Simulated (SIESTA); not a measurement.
# LaTe: 7 runs along one coordinate

System: LaTe (Fm-3m, 2 atoms in the cell).
Method: Kohn-Sham DFT of a periodic cell, PBE, PseudoDojo 0.4 standard, converted to PSML, no spin polarisation (SIESTA 5.4.2).

The 7 runs differ only in the geometry, by an even scaling of the cell at fixed fractional positions. The structure derives from an entry of the Crystallography Open Database.

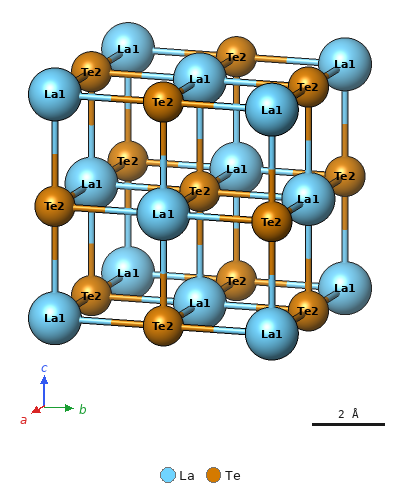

Figure 1. The structure of run 4 (ball-and-stick view of the cell 4 times as large as that of the calculation, set on its symmetry axes, seen slightly off an axis; atoms are numbered from 1 in the order of the input).

**Input of run 4**
```
SystemName                      LaTe
SystemLabel                     LaTe
NumberOfSpecies                 2
NumberOfAtoms                   2
%block ChemicalSpeciesLabel
  1  57 La
  2  52 Te
%endblock ChemicalSpeciesLabel

LatticeConstant                 1.0 Ang
%block LatticeVectors
     0.0000000000     3.2180000000     3.2180000000
     3.2180000000     0.0000000000     3.2180000000
     3.2180000000     3.2180000000     0.0000000000
%endblock LatticeVectors
AtomicCoordinatesFormat         Fractional
%block AtomicCoordinatesAndAtomicSpecies
     0.0000000000     0.0000000000     0.0000000000  1  La
     0.5000000000     0.5000000000     0.5000000000  2  Te
%endblock AtomicCoordinatesAndAtomicSpecies

%block kgrid.MonkhorstPack
    7   0   0  0.0
    0   7   0  0.0
    0   0   7  0.0
%endblock kgrid.MonkhorstPack
XC.Functional                   GGA
XC.Authors                      PBE
PAO.BasisSize                   DZP
PAO.EnergyShift                 0.002 Ry
Mesh.Cutoff                     800 Ry
OccupationFunction              FD
ElectronicTemperature           0.05 eV
MaxSCFIterations                120
SCF.MustConverge                false
SCF.Mixer.Method                Pulay
SCF.Mixer.Weight                0.25
SCF.Mixer.History               8
SCF.DM.Tolerance                5.0e-05
SCF.H.Tolerance                 1.0e-03 eV
WriteForces                     true
Charge.Mulliken                 end
%block PAO.Basis
  La 5
  n=5 0 1
    4.308
  n=6 0 2
    9.500 0.000
  n=5 1 1
    5.098
  n=6 1 1
    9.500
  n=5 2 2
    8.933 0.000
%endblock PAO.Basis
```

Command:
```bash
siesta < LaTe.fdf > LaTe.out 2>&1
```

Run 2 differs from it as follows:
```diff
-     0.0000000000     3.2180000000     3.2180000000
-     3.2180000000     0.0000000000     3.2180000000
-     3.2180000000     3.2180000000     0.0000000000
+     0.0000000000     3.1745081821     3.1745081821
+     3.1745081821     0.0000000000     3.1745081821
+     3.1745081821     3.1745081821     0.0000000000
```

**Results, with one run withheld**

```tsv
run	volume per atom (Å³)	free energy per atom, from the lowest run given (meV)	pressure (GPa)
1	31.325	90.72	8.22
2	31.991	?	?
3	32.658	36.77	4.84
4	33.324	19.60	3.45
5	33.991	8.02	2.16
6	34.657	1.93	1.00
7	35.324	0.00	−0.04
```

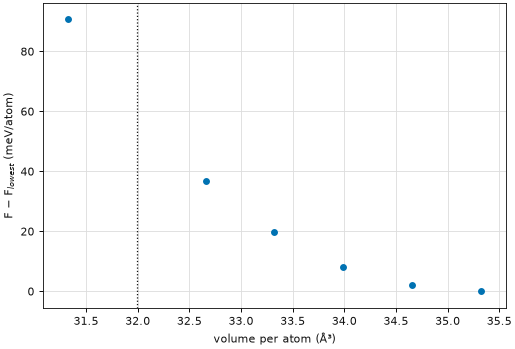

Figure 2. Free energy per atom of the runs given; the dotted line marks run 2.

Fit the runs given and predict run 2.

A cubic polynomial in V^(−2/3) (the Birch–Murnaghan form), fitted to the 6 runs given, misses them by at most 0.13 meV per atom. With x = V^(−2/3) − 0.09622 Å⁻², it reads F = 15.965 + 9940.5 x + 1.5654e+06 x² + 4.8382e+06 x³ (meV per atom). At run 2 it gives 60.22 meV per atom, and the run itself gives 60.21. The slope of the fit gives a pressure −dF/dV of 6.46 GPa there, and the run prints 6.49 GPa. The fit has its minimum at 35.261 Å³ per atom, where V d²F/dV² gives 53 GPa: the bulk modulus at this level, since symmetry fixes the shape and the positions.

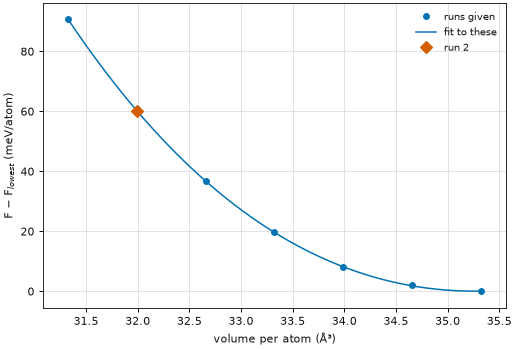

Figure 3. The fit and the withheld run.

**Some lines of the output (run 2)**
```
[...]
outcell: Cell volume (Ang**3)        :     63.9822
stepf: Fermi-Dirac step function
siesta: Etot    =     -3810.684353
siesta: FreeEng =     -3810.693502
        iscf     Eharris(eV)        E_KS(eV)     FreeEng(eV)     dDmax    Ef(eV) dHmax(eV)
siesta: E_KS(eV) =            -3810.7295
siesta: E_KS - E_eggbox =     -3810.7295
siesta: Etot    =     -3810.729538
siesta: FreeEng =     -3810.738908
siesta:         Fermi =      -4.264376
siesta: Cell volume =         63.982226 Ang**3
    Orbital volume contribution        =           3.488237 eV
```

Notes: With a small basis of atomic orbitals these values can differ much from converged plane-wave results.

Cost: 7 timed runs behind this (PBE single point; inputs of 2 atoms) needed 41 to 55 s of wall time each (median 45 s), on one thread of Arm Neoverse V2. Launch command of the longest: `siesta LaTe.fdf > LaTe.out 2>&1`. The hosts were shared, so the times are rough.
